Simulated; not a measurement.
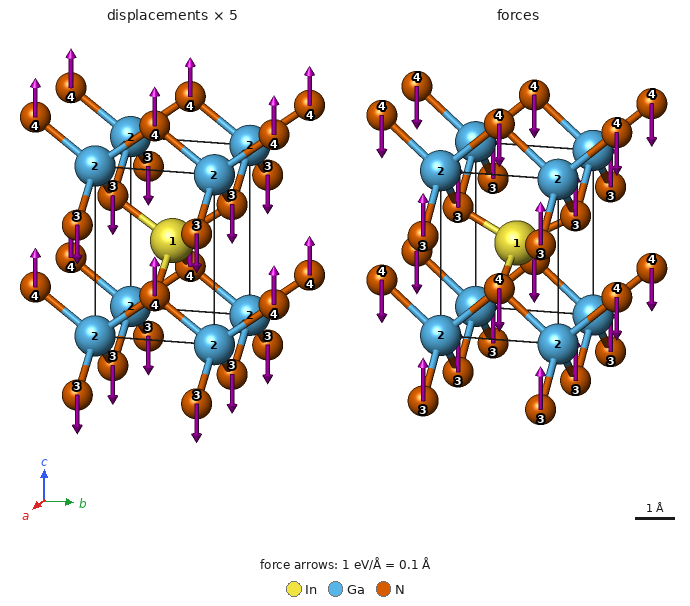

Left: a symmetric starting cell of InGaN₂ (made from another compound by putting In in place of Al), with purple arrows for the displacements applied to it (without the part that the change of the cell carries along). Right: the displaced structure with the computed forces. Besides, the cell is strained by −3.0 % along c and −1.5 % across it (volume −6.0 %). Style: ball-and-stick. Shown: the cell of the calculation, slightly off an axis.

Method: DFT PBE, scalar-relativistic, plane waves, PAW. Settings: plane-wave cutoff 420 eV; k-point mesh 12 × 12 × 8; occupations gaussian; smearing width 0.02 eV; no spin polarisation.

Where do the forces point?

Answer. The N atoms are displaced by 0.21 Å relative to the cell: N4 0.21 Å along +c. No relaxation follows. The starting cell wasn't computed here and needn't be at equilibrium, so the pressure needn't be due to the change alone. Near-neighbour distances before and after: In–N 1.953 → 1.806 Å, Ga–N 2.015 → 2.105 Å. The space group stays P-4m2 (No. 115). The pressure is 81.8 GPa (not all of it need come from the change, since the unchanged cell can be under pressure at this level too). The principal stresses (compression positive) are 50.8 GPa along c and 97.3 GPa across it. The largest forces, 12 eV/Å, act on N3 and N4; on N3 it points along +c. The forces point straight back along the displacements (cosine −1.00).

Cost: the PBE single point behind this (4 atoms in its input) took 28 s of wall time on one thread (processor not recorded). Launch command: `dft run input.yaml --threads 1 --pin off --max-ram 1331MiB --backend cpu --events-out ev --progress --plain --runs-dir out`. The program was a development build.
